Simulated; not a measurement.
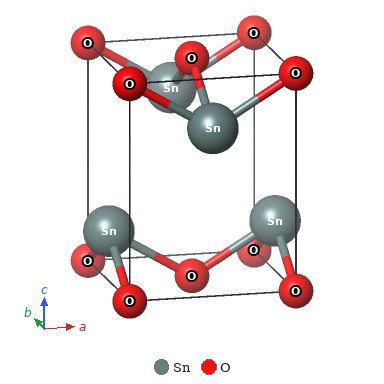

System: SnO, space group P4/nmm (No. 129). The picture shows the conventional cell.

Starting cell:
```
Sn O
1.0
     3.86830    0.00000    0.00000
     0.00000    3.86830    0.00000
     0.00000    0.00000    5.06620
Sn O
2 2
Cartesian
  0.0000 1.9342 1.1591
  1.9342 0.0000 3.9071
  1.9342 1.9342 0.0000
  0.0000 0.0000 0.0000
```

Calculation: elements put in turn on all sites of one element of the given relaxed cell, each crystal relaxed again keeping its symmetry; energy over elements is per atom, over the elements' standard states; plane waves with PAW datasets, Γ-centred k mesh; energies extrapolated to zero smearing. Level: PBE, no spin polarisation.

| setting | value |
| --- | --- |
| wave cutoff | 420 eV |

Predict the formation energies of the crystals made by putting other elements on the sites of Sn. The cases: Pb; C; Zr.

The lowest is Zr, at −2.38 eV/atom; the next, Pb, is 1.28 eV/atom higher.

| element in place of Sn | formation energy (eV/atom) | volume per atom (Å³) |
| --- | --- | --- |
| Pb | −1.10 | 22.90 |
| C | 1.94 | 9.19 |
| Zr | −2.38 | 16.06 |

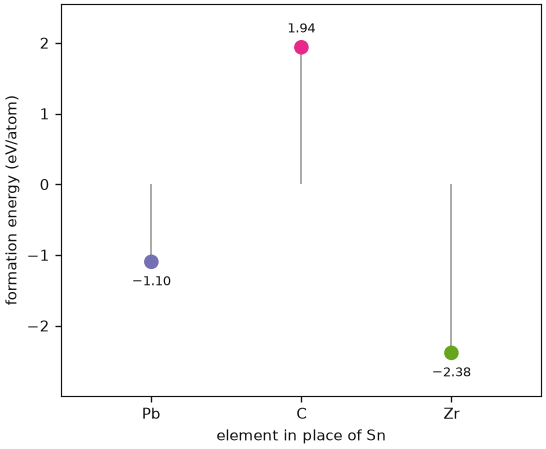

Keep in mind: weakly bound, no dispersion correction.

Cost: 4 timed runs behind this (PBE cell relaxation; inputs of 4 atoms) took 7.9 s to 1.9 min of wall time each, on 1 to 2 threads of various Intel Xeon processors. Launch command of the longest: `dft run input.yaml --threads 1 --pin off --max-ram 2560MiB --backend cpu --events-out ev --progress --plain --runs-dir out`. The hosts were shared, and the program was a development build.
